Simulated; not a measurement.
Geometry relaxation of Al (part 1 of 2)

The run: geometry relaxation of Al (4 atoms in the cell). Method and program: DFT PBE, scalar-relativistic, plane waves, PAW, PAW set soft_1, no spin polarisation.

The structure derives from a Materials Project entry. Figures and captions count atoms from 1; the log counts them from 0 in places.

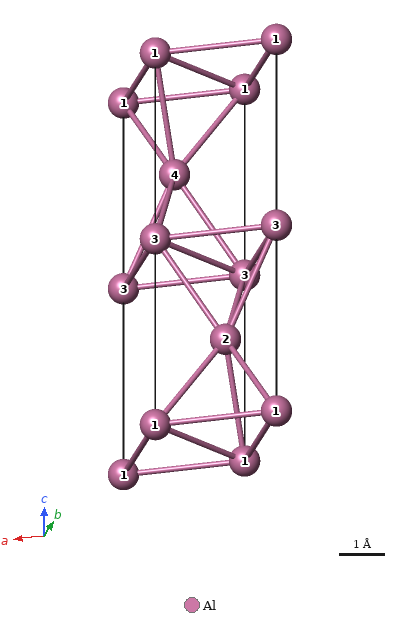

Fig. 1: The input geometry (ball-and-stick view of the cell of the calculation, seen at an oblique angle; atoms are numbered from 1 in the order of the input). An atom can appear more than once, as a periodic image. Near neighbours in the periodic cell (some may lie outside the picture): Al has 12 Al at 2.82 to 2.83 Å.

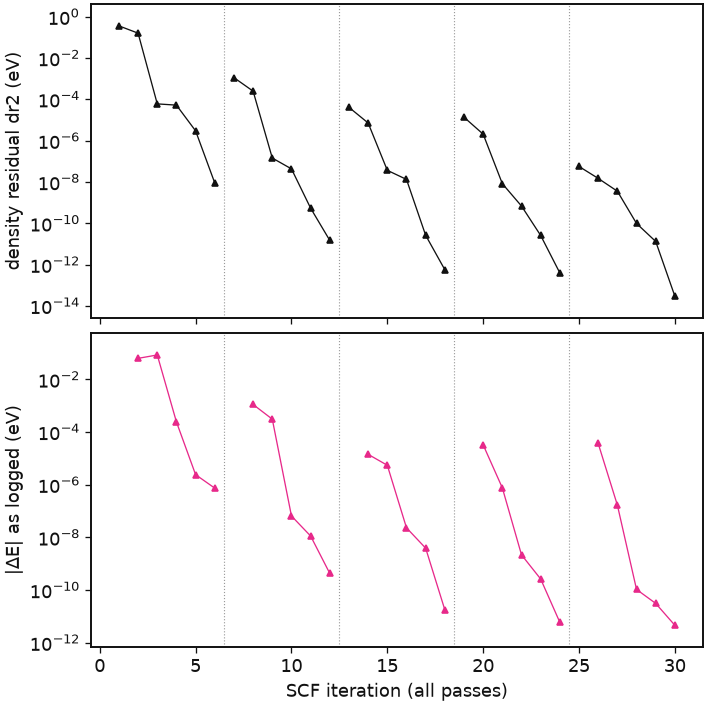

Fig. 2: Convergence of the self-consistent field: density residual dr2 and size of the energy change against the SCF iteration. The dotted lines part the SCF passes of the relaxation: geometry steps, rejected trials and re-solves on a re-selected basis. The 5 passes take 6 iterations each, 30 in all.

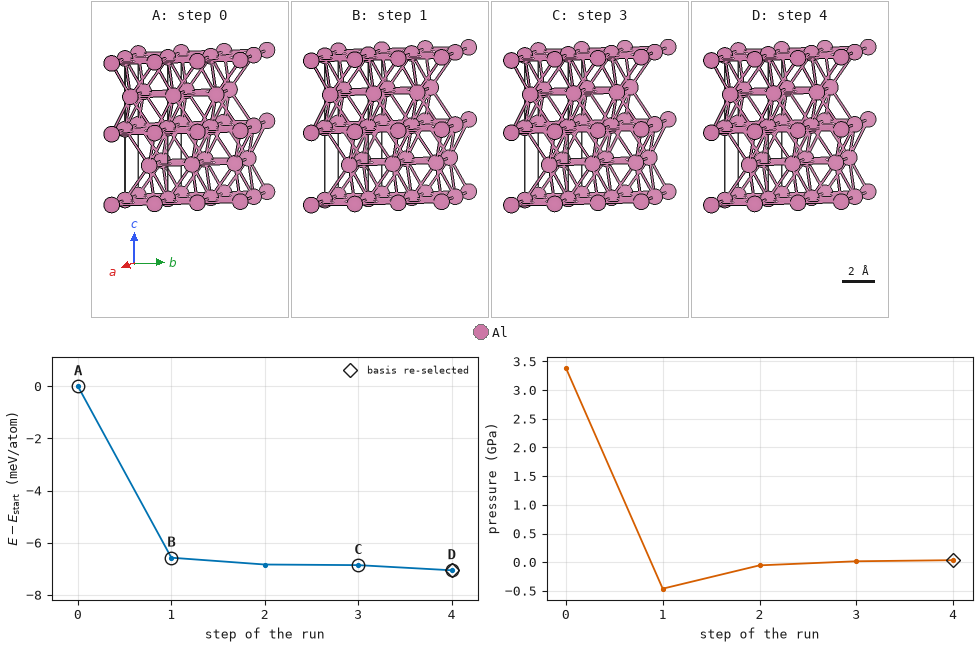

Fig. 3: Frames of the relaxation (ball-and-stick view of the cell of the calculation, repeated 2 × 3 × 1, seen slightly off an axis) above the curves, on which the letters mark them (the first geometry is step 0 here and step 1 in the log).

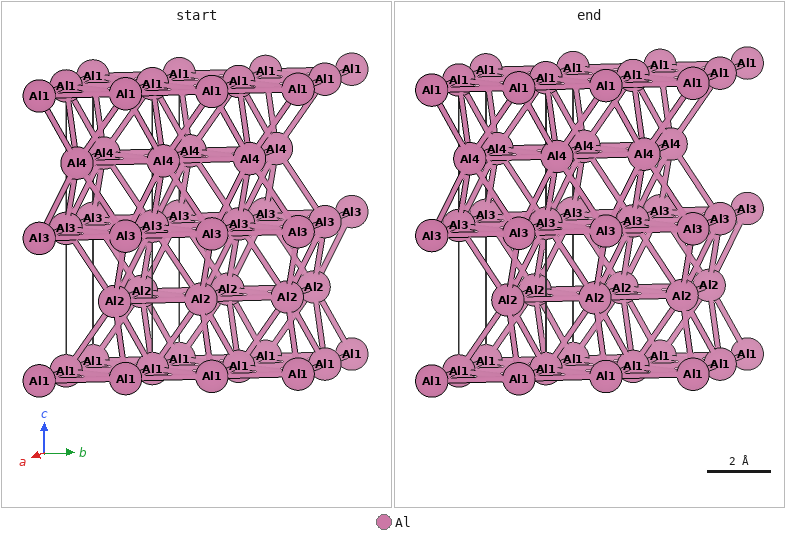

Fig. 4: Before (left) and after (right) the relaxation, at one scale (ball-and-stick view of the cell of the calculation, repeated 2 × 3 × 1, seen slightly off an axis). No atom moves by more than 0.005 Å relative to the cell. Cell: a = b 2.827 → 2.854 Å (+0.9 %), c 9.186 → 9.381 Å (+2.1 %). Volume +4.0 %. Distances before and after: Al1–Al2 2.817 → 2.866 Å, Al1–Al1 2.827 → 2.854 Å. The space group stays P6_3/mmc (No. 194). The energy falls by 6.9 meV per atom in 3 geometry steps. All forces vanish by symmetry, so only the cell relaxes. Pressure: 3.39 GPa at the start and 0.03 GPa at the end. A last SCF at the same geometry on a re-selected plane-wave basis shifts the energy by −0.2 meV per atom. (Atoms are counted from 1 in the order of the input.)

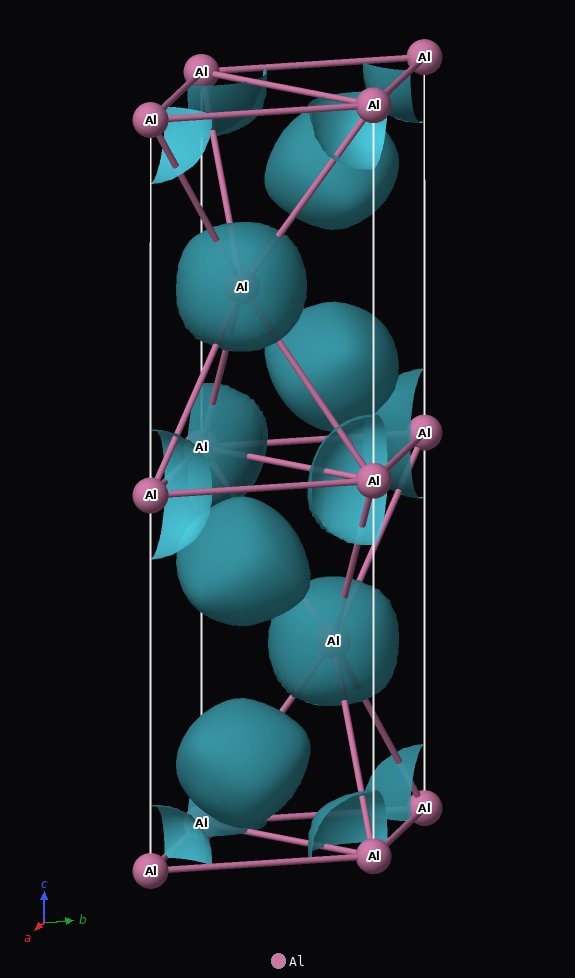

Fig. 5: Isosurface of the electron localisation function at 0.45 (cyan), seen slightly off an axis. Core shells and regions of very low density are left out. Sticks mark near contacts. The outline is the cell set on symmetry axes. Values along some short contacts: Al–Al (2.85 Å): the ELF peaks at about 0.65 between the atoms. In a PAW calculation such maps are meaningful between the atoms, not at the nuclei.

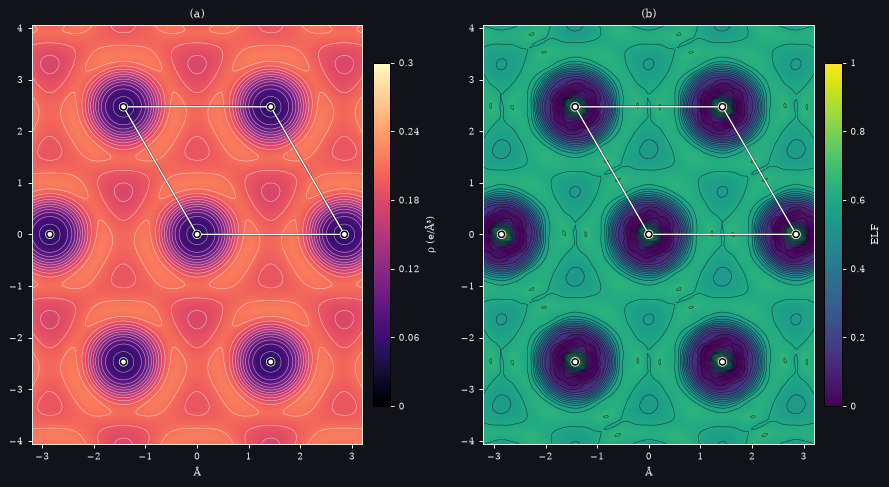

Fig. 6: (a) valence charge density (pseudo); (b) ELF on the (001) plane of the conventional cell. Circles mark the nuclei in the plane (Al). The section cuts through Al sites. Al–Al (2.85 Å): the density is about 0.2 e/Å³ at the midpoint; the ELF peaks at about 0.65 between the atoms. Away from the nuclei the density in this plane falls to 0.18 e/Å³ at its lowest.

The input that produced these results follows, with the program's output.

Input
```yaml
crystal:
  lattice:
    - [2.8270770242, 0.0, 0.0]
    - [-1.4135385121, 2.4483205214, 0.0]
    - [0.0, 0.0, 9.18599307]
  atoms:
    - { symbol: Al, position: [0.0, 0.0, 0.0] }
    - { symbol: Al, position: [0.33333333, 0.66666667, 0.25] }
    - { symbol: Al, position: [0.0, 0.0, 0.5] }
    - { symbol: Al, position: [0.66666667, 0.33333333, 0.75] }
basis:
  ecutwfc: 420
kpoints:
  mp_grid: { grid: [18, 18, 6] }
hamiltonian:
  xc: pbe
  pseudopotentials: { kind: paw, paw: { folder: soft_1 } }
scf:
  occupations: { method: gaussian, width: 0.1 }
output:
  forces: true
  stress: true
  eigenvalues: true
  write_density: true
  write_potential: true
  elf: true
  volumetric_format: npy
relax:
  adjacent_minimum: "off"
  f_tol: 0.005
  max_steps: 80
  cell: { stress_tol: 0.05 }
```

Run as:
```bash
dft run input.yaml --threads 1 --pin off --max-ram 3072MiB --backend cpu --events-out ev --progress --plain --runs-dir out
```

Output
```
Engine: dft, aarch64-unknown-linux-gnu
Pseudopotentials: kind: paw
Pseudopotential: Al, paw, valence charge 3, recommended cutoff 420 eV (normal), [file]
Functional definition: PBE
  parameter kappa = 0.804
  parameter beta = 0.06672455060314922
  exchange = pbe_x(kappa = kappa, mu = beta*pi^2/3)
  correlation = pbe_c(beta = beta)
Crystal: 4 atoms, lattice volume = 63.582 Å³
Basis set: ecut = 420 eV, 1255 PW (Γ), exchange–correlation on 40×40×128 points (8 copies of the dense FFT grid, shifted against one another)
Bands: 10, of which v1, the nominal top of the filled ones, is band 6 counted from 1 (5 counted from 0)
Symmetry: 24 space group operations
Space group: P63/mmc (ITA 194), of the structure as read, at distance tolerance 4.0e-5 Å
k-points: 148 of 1944
Non-local potential: Al, projectors of the file, l = 0: 2, l = 1: 2, l = 2: 1
PAW form: soft (Blöchl's): semilocal exchange-correlation on the pseudo side does not see the compensation charge
PAW one-centre angular grid: Al, 110 points (default); XC on 64 Gauss nodes
Initial density: superposition of atomic densities (chi_scale 0.1, normalization cell)
Initial wavefunctions: pseudopotential atomic-orbital guess
Functional: x = pbe(κ = 0.804, μ = 0.2195149727645171), c = pbe(β = 0.06672455060314922)
SCF iter   1: F=—  HF=-2150.086860 eV  |F-HF|=—  |Δ(HF+E_count)|=         —  Δρ=2.31e-2  dr2=3.59e-1  ethr=3.10e-3  ⟨swp⟩=6.9  Hψ=12046  notcnv=0
preconditioner: auto → none  [metal: Δε(μ)=0.005 eV  Ē_g=7.524 eV  σ=0.100 eV  W_gap=0.03  n_scr=6 (ndim 8)  ℏωp=16.1 eV  f_vac=0.000  D(μ)=1.57/eV (n_scr^D=6)  sad-step TF]
SCF iter   2: F=—  HF=-2150.024093 eV  |F-HF|=—  |Δ(HF+E_count)|=   6.28e-2  Δρ=1.53e-2  dr2=1.59e-1  ethr=2.99e-3  ⟨swp⟩=1.0  Hψ=2667  notcnv=0  defer=3
SCF iter   3: F=—  HF=-2149.939545 eV  |F-HF|=—  |Δ(HF+E_count)|=   8.45e-2  Δρ=3.12e-4  dr2=6.01e-5  ethr=1.32e-3  ⟨swp⟩=6.6  Hψ=16553  notcnv=0  defer=25
automatic band count: the SCF goes on with 14 bands, as 10 were too few: the levels above may hold too much charge
SCF iter   4: F=—  HF=-2149.939303 eV  |F-HF|=—  |Δ(HF+E_count)|=   2.42e-4  Δρ=1.70e-4  dr2=5.23e-5  ethr=5.01e-7  ⟨swp⟩=2.0  Hψ=4151  notcnv=0  defer=27
SCF iter   5: F=—  HF=-2149.939300 eV  |F-HF|=—  |Δ(HF+E_count)|=   2.40e-6  Δρ=5.09e-5  dr2=2.97e-6  ethr=4.36e-7  ⟨swp⟩=2.1  Hψ=2336  notcnv=0  defer=27
SCF iter   6: F=-2149.939300 eV  HF=-2149.939300 eV  |F-HF|=2.15e-9  |Δ(HF+E_count)|=   7.38e-7  Δρ=4.93e-6  dr2=8.91e-9  ethr=8.33e-10  ⟨swp⟩=8.4  Hψ=12917  notcnv=0
SCF 1 converged in 6 iterations: F = -2149.939300 eV  dr2 = 8.91e-9
  greatest PAW one-centre occupation: 0.452 electrons in one spin orbital (limit 2), on the Al atom at site 2 (counted from 0), in its partial waves of l = 0
relax step   1: F+E_penalty+E_count = -2149.93929953 eV  Δ(F+E_penalty+E_count) = +0.000e0 eV  max|allowed force component| = 5.262e-17 eV/Å  Δτ_max = 0.0000 Å  P = +3.388 GPa  Ω = 63.582 Å³  (6 SCF iters, dr2 threshold 1.00e-7 eV, accepted)
Crystal: 4 atoms, lattice volume = 66.561 Å³
Basis set: ecut = 420 eV, 1315 PW (Γ), exchange–correlation on 40×40×128 points (8 copies of the dense FFT grid, shifted against one another)
Bands: 14, of which v1, the nominal top of the filled ones, is band 6 counted from 1 (5 counted from 0)
Initial density: handed on by an earlier stage of this run
Initial wavefunctions: those handed on with the density
iter 1 solved again at ethr=9.26e-6 eV; its pass at ethr=3.10e-3 eV (dr2=1.11e-3 eV) is discarded
SCF iter   1: F=—  HF=-2149.967006 eV  |F-HF|=—  |Δ(HF+E_count)|=         —  Δρ=1.24e-3  dr2=1.12e-3  ethr=9.26e-6  ⟨swp⟩=1.3  Hψ=15508  notcnv=0
preconditioner: auto → none  [metal: Δε(μ)=0.031 eV  Ē_g=8.856 eV  σ=0.100 eV  W_gap=0.17  n_scr=6 (ndim 8)  ℏωp=15.8 eV  f_vac=0.000  D(μ)=1.49/eV (n_scr^D=4)]
SCF iter   2: F=—  HF=-2149.965894 eV  |F-HF|=—  |Δ(HF+E_count)|=   1.11e-3  Δρ=5.91e-4  dr2=2.48e-4  ethr=9.26e-6  ⟨swp⟩=1.0  Hψ=2072  notcnv=0
SCF iter   3: F=—  HF=-2149.965585 eV  |F-HF|=—  |Δ(HF+E_count)|=   3.08e-4  Δρ=1.40e-5  dr2=1.44e-7  ethr=2.06e-6  ⟨swp⟩=1.0  Hψ=2072  notcnv=0
iter 4 did not close the SCF: its close was put off for the readings that it lacked (scf_convergence_deferred on its scf_iter line)
SCF iter   4: F=-2149.965585 eV  HF=-2149.965585 eV  |F-HF|=3.52e-8  |Δ(HF+E_count)|=   6.48e-8  Δρ=3.93e-6  dr2=4.30e-8  ethr=1.20e-9  ⟨swp⟩=2.0  Hψ=2963  notcnv=0
iter 5 did not close the SCF: its close was put off for the readings that it lacked (scf_convergence_deferred on its scf_iter line)
SCF iter   5: F=-2149.965585 eV  HF=-2149.965585 eV  |F-HF|=3.19e-10  |Δ(HF+E_count)|=   1.12e-8  Δρ=1.06e-6  dr2=5.39e-10  ethr=3.58e-10  ⟨swp⟩=2.0  Hψ=2586  notcnv=0
SCF iter   6: F=-2149.965585 eV  HF=-2149.965585 eV  |F-HF|=2.09e-11  |Δ(HF+E_count)|=  4.25e-10  Δρ=2.20e-7  dr2=1.48e-11  ethr=4.49e-12  ⟨swp⟩=4.1  Hψ=7955  notcnv=0
SCF 2 converged in 6 iterations: F = -2149.965585 eV  dr2 = 1.48e-11
relax step   2: F+E_penalty+E_count = -2149.96558513 eV  Δ(F+E_penalty+E_count) = -2.629e-2 eV  max|allowed force component| = 5.782e-18 eV/Å  Δτ_max = 0.0000 Å  P = -0.462 GPa  Ω = 66.561 Å³  energy of the carried Pulay correction = -7.183e-4 eV  (6 SCF iters, dr2 threshold 4.00e-7 eV, accepted)
```

Timing: a run of the PBE cell relaxation behind this (4 atoms in its input) took 71 s of wall time on one thread of Arm Neoverse N1, with a peak memory of 0.42 GiB. The host was shared with other jobs. The program was a development build.
